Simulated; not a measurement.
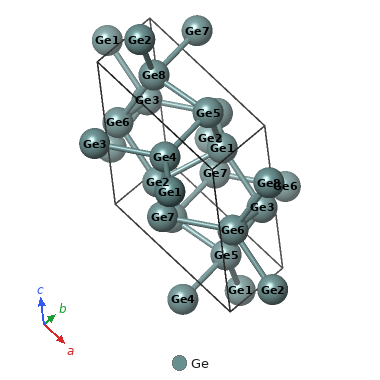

The system is Ge (R-3, No. 148; 8 atoms in the cell); the picture shows the reference structure. 
- The energy is mapped over the lattice constants a and c of the conventional cell.
- The first coordinate is: lattice constant a (and b); the second: lattice constant c.
- Nothing is relaxed (fractional coordinates fixed).
- The grid has 5 × 5 points.
- Points are written as (first, second).
- Energies are in meV/atom, from the lowest grid point.
- Level of theory: DFT LDA, scalar-relativistic, plane waves, PAW. Settings: cutoff 420 eV, k-mesh 9×9×9, gaussian smearing 0.15 eV, no spin polarisation.

Its coordinates:

```
CELL_PARAMETERS angstrom
4.88008 2.81752 1.93606
-4.88008 2.81752 1.93606
0.00000 -5.63503 1.93606
ATOMIC_POSITIONS crystal
Ge 0.71604 0.71604 0.71604
Ge 0.28396 0.28396 0.28396
Ge 0.02894 0.72536 0.53229
Ge 0.53229 0.02894 0.72536
Ge 0.72536 0.53229 0.02894
Ge 0.97106 0.27464 0.46771
Ge 0.46771 0.97106 0.27464
Ge 0.27464 0.46771 0.97106
```

The input of one point:

```yaml
crystal:
  lattice:
    - [4.8800810733, 2.8175161213, 1.9360574352]
    - [-4.8800810733, 2.8175161213, 1.9360574352]
    - [0.0, -5.6350322426, 1.9360574352]
  atoms:
    - { symbol: Ge, position: [0.71603722, 0.71603722, 0.71603722] }
    - { symbol: Ge, position: [0.28396278, 0.28396278, 0.28396278] }
    - { symbol: Ge, position: [0.0289443367, 0.7253625347, 0.5322921797] }
    - { symbol: Ge, position: [0.5322921797, 0.0289443367, 0.7253625347] }
    - { symbol: Ge, position: [0.7253625347, 0.5322921797, 0.0289443367] }
    - { symbol: Ge, position: [0.9710556633, 0.2746374653, 0.4677078203] }
    - { symbol: Ge, position: [0.4677078203, 0.9710556633, 0.2746374653] }
    - { symbol: Ge, position: [0.2746374653, 0.4677078203, 0.9710556633] }
basis:
  ecutwfc: 420
kpoints:
  mp_grid: { grid: [9, 9, 9] }
hamiltonian:
  xc: lda
  pseudopotentials: { kind: paw, paw: { folder: soft_1 } }
scf:
  occupations: { method: gaussian, width: 0.15 }
output:
  forces: true
  stress: true
  eigenvalues: true
```

Range: lattice constant a (and b) from 9.272 to 10.248 Å; lattice constant c from 5.111 to 6.505 Å.

**What will the energy surface look like?**

The lowest grid point is at (9.760 Å, 5.808 Å). No other kind of well shows on this grid. The highest grid point, (9.272 Å, 5.111 Å), lies 374 meV/atom above the lowest. Round the minimum the valley is somewhat tilted: raising lattice constant a (and b) shifts the best value of lattice constant c downwards (coupling k₁₂/√(k₁₁k₂₂) about 0.2).

```
lattice constant c ↓, lattice constant a (and b) →  9.272  9.516  9.760  10.004  10.248
                                             6.505    148    112    112     140     190
                                             6.157     87     41     33      55     101
                                             5.808     76     17      0      15      54
                                             5.460    154     78     46      47      73
                                             5.111    374    272    214     188     185
```

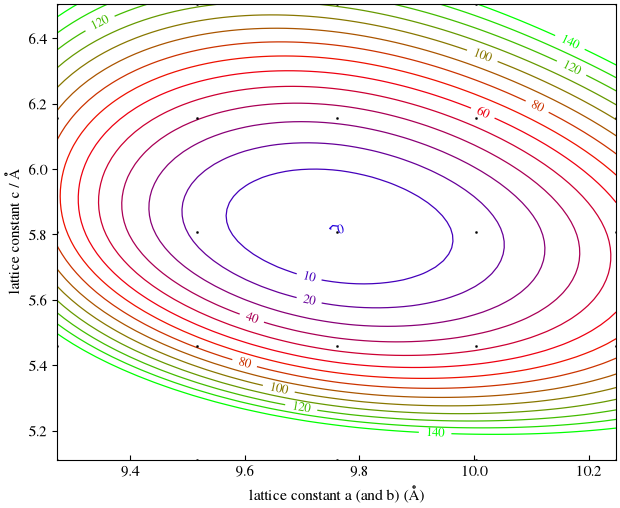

Drawn: contour lines labelled in meV/atom (none above 140), dots at the grid points. Between grid points the surface is interpolated.

Time for the 25 points that were run: 19 min on 4 threads of Arm Neoverse N1, with other jobs on the host.
